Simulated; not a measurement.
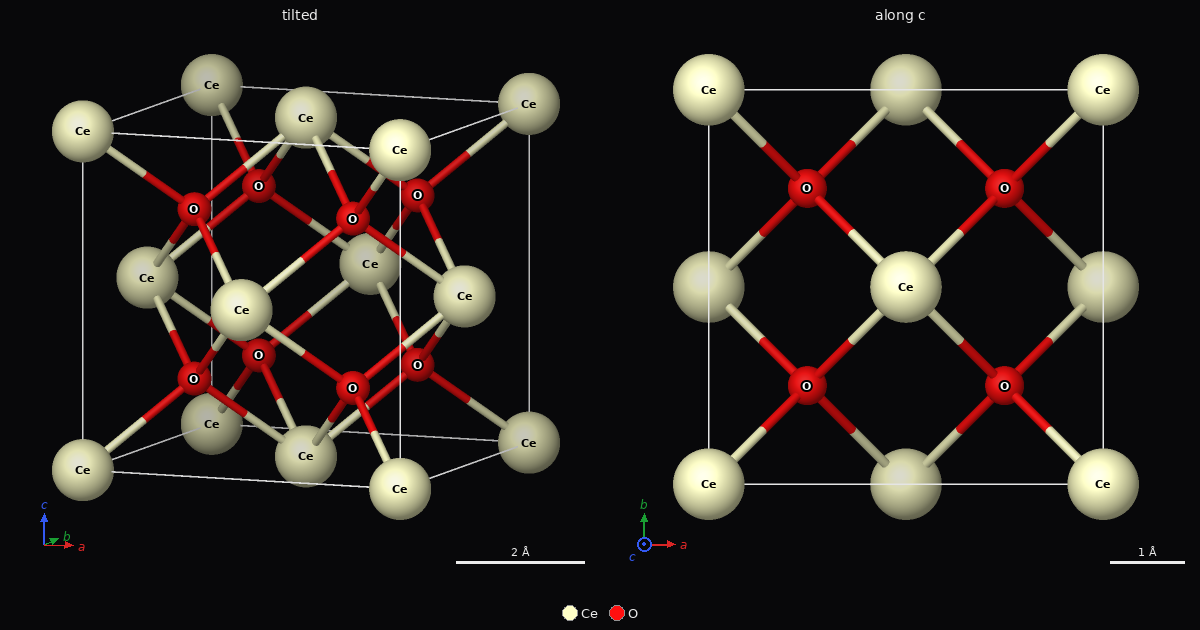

View slightly off an axis and along the c axis, drawn as a ball-and-stick model. The lines enclose the conventional unit cell; boundary atoms appear with their images.

Sticks join Ce–O up to 2.93 Å (cut-off distances).

### Which compound is drawn?

CeO2. The cell holds 4 Ce, 8 O, counting shared atoms by their share.

### Which Bravais lattice does it have?

Face-centred cubic.

### Which prototype does it follow?

Fluorite (CaF₂ type).

### Does the bonding give isolated units, chains, sheets or a framework?

The bonds build a three-dimensional framework.

The structure was taken from an entry, possibly a prediction, of the Crystallography Open Database. Earlier steps of the study may have refined or changed the cell and positions. It was set up as input for a calculation with the program.

The run behind this (3 atoms in its input) lasted 2.2 s of wall time on 2 threads of Arm Neoverse V1, with a peak memory of 0.26 GiB. The host was shared, and the program was a development build.
